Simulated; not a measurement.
System: VB₁₈N₁₈Cl₃O (slab).

Input

```
crystal:
  lattice:
    - [7.5193143265, 0.0, 0.0]
    - [-3.7596571633, 6.5119172258, 0.0]
    - [0.0, 0.0, 23.6017245264]
  atoms:
    - { symbol: B, position: [0.2222222222, 0.1111111111, 0.3389582821] }
    - { symbol: B, position: [0.2222222222, 0.4444444444, 0.3389582821] }
    - { symbol: B, position: [0.2222222222, 0.7777777778, 0.3389582821] }
    - { symbol: B, position: [0.5555555556, 0.1111111111, 0.3389582821] }
    - { symbol: B, position: [0.5555555556, 0.4444444444, 0.3389582821] }
    - { symbol: B, position: [0.5555555556, 0.7777777778, 0.3389582821] }
    - { symbol: B, position: [0.8888888889, 0.1111111111, 0.3389582821] }
    - { symbol: B, position: [0.8888888889, 0.4444444444, 0.3389582821] }
    - { symbol: B, position: [0.8888888889, 0.7777777778, 0.3389582821] }
    - { symbol: "N", position: [0.1111111111, 0.2222222222, 0.3389582821] }
    - { symbol: "N", position: [0.1111111111, 0.5555555556, 0.3389582821] }
    - { symbol: "N", position: [0.1111111111, 0.8888888889, 0.3389582821] }
    - { symbol: "N", position: [0.4444444444, 0.2222222222, 0.3389582821] }
    - { symbol: "N", position: [0.4444444444, 0.5555555556, 0.3389582821] }
    - { symbol: "N", position: [0.4444444444, 0.8888888889, 0.3389582821] }
    - { symbol: "N", position: [0.7777777778, 0.2222222222, 0.3389582821] }
    - { symbol: "N", position: [0.7777777778, 0.5555555556, 0.3389582821] }
    - { symbol: "N", position: [0.7777777778, 0.8888888889, 0.3389582821] }
    - { symbol: B, position: [0.1111111111, 0.2222222222, 0.4819853872] }
    - { symbol: B, position: [0.1111111111, 0.5555555556, 0.4819853872] }
    - { symbol: B, position: [0.1111111111, 0.8888888889, 0.4819853872] }
    - { symbol: B, position: [0.4444444444, 0.2222222222, 0.4819853872] }
    - { symbol: B, position: [0.4444444444, 0.5555555556, 0.4819853872] }
    - { symbol: B, position: [0.4444444444, 0.8888888889, 0.4819853872] }
    - { symbol: B, position: [0.7777777778, 0.2222222222, 0.4819853872] }
    - { symbol: B, position: [0.7777777778, 0.5555555556, 0.4819853872] }
    - { symbol: B, position: [0.7777777778, 0.8888888889, 0.4819853872] }
    - { symbol: "N", position: [0.2222222222, 0.1111111111, 0.4820878078] }
    - { symbol: "N", position: [0.2222222222, 0.4444444444, 0.4820878078] }
    - { symbol: "N", position: [0.2222222222, 0.7777777778, 0.4820878078] }
    - { symbol: "N", position: [0.5555555556, 0.1111111111, 0.4820878078] }
    - { symbol: "N", position: [0.5555555556, 0.4444444444, 0.4820878078] }
    - { symbol: "N", position: [0.5555555556, 0.7777777778, 0.4820878078] }
    - { symbol: "N", position: [0.8888888889, 0.1111111111, 0.4820878078] }
    - { symbol: "N", position: [0.8888888889, 0.4444444444, 0.4820878078] }
    - { symbol: "N", position: [0.8888888889, 0.7777777778, 0.4820878078] }
    - { symbol: V, position: [0.3333333333, 0.3333333333, 0.6308057541] }
    - { symbol: O, position: [0.3333333333, 0.3333333333, 0.5638614934] }
    - { symbol: Cl, position: [0.6430702586, 0.4951406216, 0.6610281219] }
    - { symbol: Cl, position: [0.1854117995, 0.023610922, 0.6610281219] }
    - { symbol: Cl, position: [0.1715268847, 0.4812637392, 0.6610281219] }
basis:
  ecutwfc: 420
kpoints:
  mp_grid: { grid: [3, 3, 1] }
hamiltonian:
  xc: pbe
  dispersion: d3bj
scf:
  occupations: { method: gaussian, width: 0.05 }
output:
  forces: true
  eigenvalues: true
  write_density: true
  write_potential: true
  elf: true
  volumetric_format: npy
relax:
  adjacent_minimum: "off"
  f_tol: 0.04
  max_steps: 100
  constraints:
    - { sites: [0, 1, 2, 3, 4, 5, 6, 7, 8, 9, 10, 11, 12, 13, 14, 15, 16, 17] }
efield:
  axis: 3
  dipole_correction: true
  ramp_width: 0.04
```

Command:

```sh
dft run input.yaml --threads 4 --pin off --max-ram 10240MiB --backend cpu --events-out ev --progress --plain --runs-dir out
```

The fields are those of the run's last geometry, not of the input's.

Computed without spin polarisation.

Theory: DFT PBE+D3(BJ), scalar-relativistic, plane waves, PAW.

### What can the converged valence pseudo-density and electron localisation function tell about the bonding?

B–N (1.45 Å): the density is about 1.8 e/Å³ at the midpoint; the ELF peaks at about 0.95 between the atoms, as expected for a shared but strongly polarised pair.
V–O (1.57 Å): ρ is about 2.1 e/Å³ halfway; the ELF peaks at about 0.70 in the valence shell of O, 0.5 Å from its nucleus, and is about 0.35 at the midpoint.
V–Cl (2.15 Å): ρ is about 0.77 e/Å³ halfway; the ELF peaks at about 0.85 in the valence shell of Cl, 0.8 Å from its nucleus, and is about 0.50 at the midpoint.

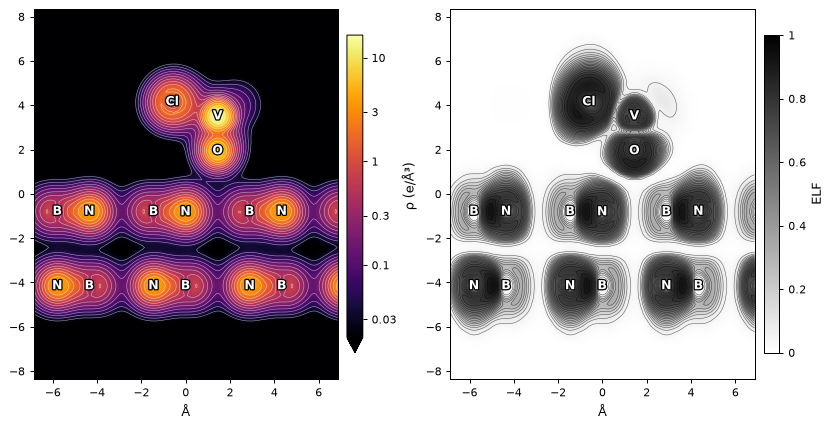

Computed valence pseudo-density and electron localisation function on the (110) plane of the calculation cell, a cut from vacuum to vacuum, in this order. 

Core electrons are frozen (PAW), and the valence fields are smoothed inside the atomic spheres.

Run time: the PBE+D3(BJ) relaxation behind this (41 atoms in its input) took 70 s of wall time on 4 threads of AMD EPYC 9R45 (Zen 5), with a peak memory of 3.3 GiB. The host was shared with other jobs. The program was a development build.
